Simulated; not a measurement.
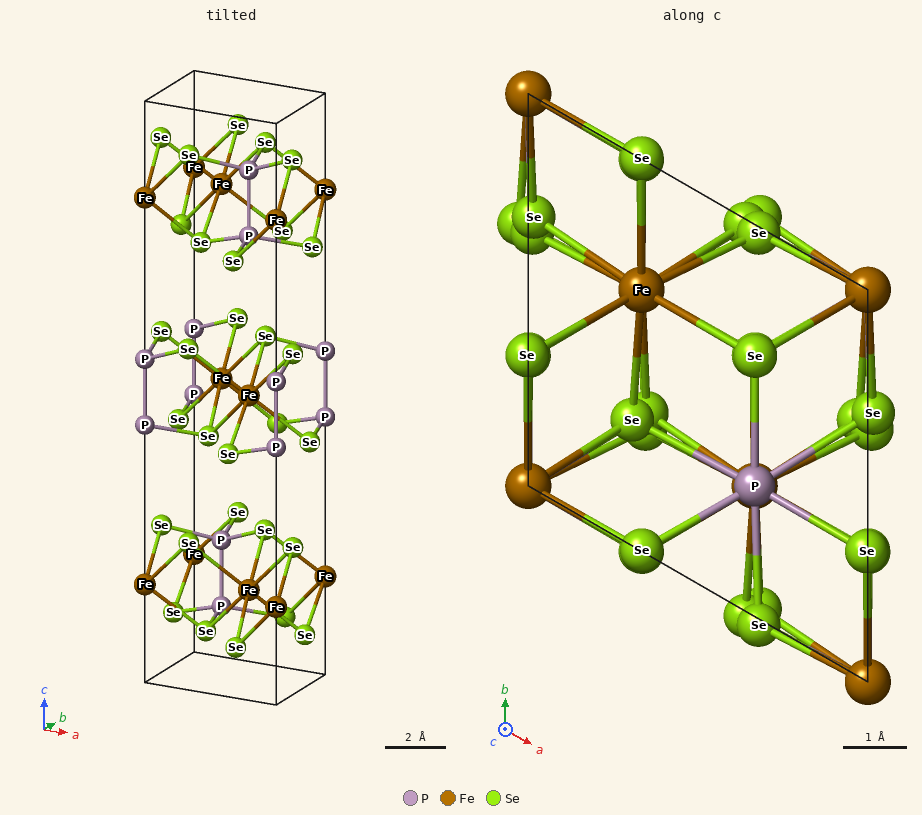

Drawn in the ball-and-stick manner and seen slightly off an axis and along the c axis. The conventional unit cell is outlined; an atom on or near a face, edge or corner is repeated at each equivalent position. Cell: a = 6.30 Å, b = 6.30 Å, c = 19.91 Å, α = 90.00°, β = 90.00°, γ = 120.00°.

Note that this is a structure as deposited in the Crystallography Open Database, scaled to 101.6 % of the listed volume, and that it hasn't been relaxed. A calculation with the program used it as input.

Give a description of the structure.

The compound is FePSe3. The structure has R3 (No. 146) symmetry and a rhombohedral (trigonal R) lattice. In the cell are 6 Fe, 6 P, 18 Se, which makes 6 formula units. P is linked to three Se and one P in a distorted tetrahedral arrangement (about 2.2 to 2.3 Å to Se, 2.3 Å to P). The coordination shell of Fe holds six Se in a distorted octahedral arrangement at about 2.6 to 2.7 Å. About every Se there are two Fe and one P in a trigonal pyramidal arrangement (about 2.6 to 2.7 Å to Fe, 2.2 to 2.3 Å to P). The bonds build FePSe3 layers parallel to (001).

The numbers come from DFT, PAW plane waves, r2SCAN, using plane waves up to 500 eV, k-points about 0.24 Å⁻¹ apart, Gaussian smearing of 0.033 eV, no spin polarisation (a spin-restricted run, not always the ground state).

How large a gap does the method give, if there is one?

A semiconductor at this level, with a gap of 0.88 eV on the k-mesh.

What charge does Bader's analysis assign to each element?

Fe +0.77 e; P +0.30 to +0.42 e; Se -0.40 to -0.35 e.

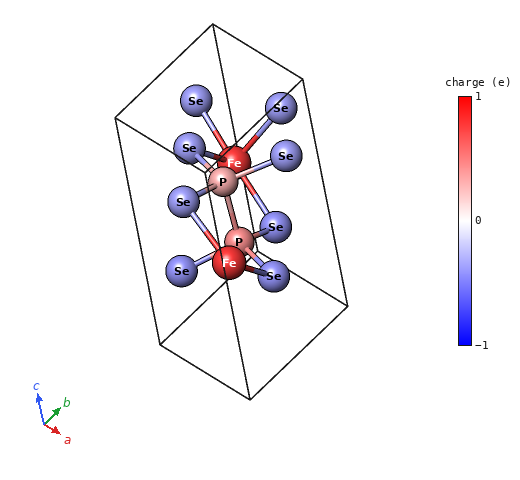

The atoms coloured by those charges. The run's cell of 10 atoms is drawn, so axes and origin can differ from the first picture.

Are forces and stress small enough to call this relaxed?

No. The largest force is 1.63 eV/Å, on Se. The pressure is -6.4 GPa, so the cell would contract.

Run time: the run behind this (10 atoms in its input) took 6.7 min of wall time on one thread (processor not recorded). The program was a development build.
